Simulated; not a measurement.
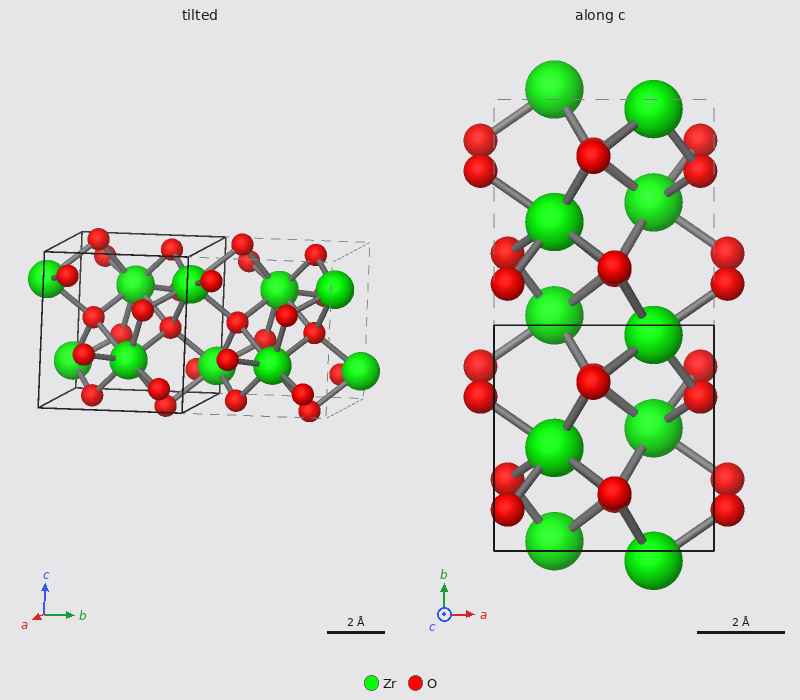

Ball-and-stick model, viewed slightly off an axis and along the c axis. A block of 1×2×1 cells is shown, with one conventional unit cell in solid outline.

What is this?

- The formula is ZrO₂.
- The atoms follow space group P2_1/c (No. 14); the Bravais lattice is primitive monoclinic.
- With Z = 4, the cell contains 4 Zr, 8 O.
- About every Zr there are seven O at about 2.0 to 2.3 Å. O takes two kinds of site: 4e with three Zr at about 2.0 to 2.2 Å; 4e with four Zr in a distorted tetrahedral arrangement at about 2.2 to 2.3 Å. Not all metal-metal contacts are counted.
- The bonds build a three-dimensional framework.

Starting structure: a structure listed in the Materials Project. The cell was then strained or its atoms displaced on purpose. It went into a calculation with the program.

At this level of theory the cell isn't at rest (stretched, at -8 GPa), so its distances can differ from those at equilibrium, the more so the softer the solid.

Cost: the HSE06 single point behind this (12 atoms in its input) took 1.7 min on one NVIDIA H100 GPU, with 2 threads of AMD EPYC 7R13 (Zen 3). The host was shared with other jobs. The program was a development build.
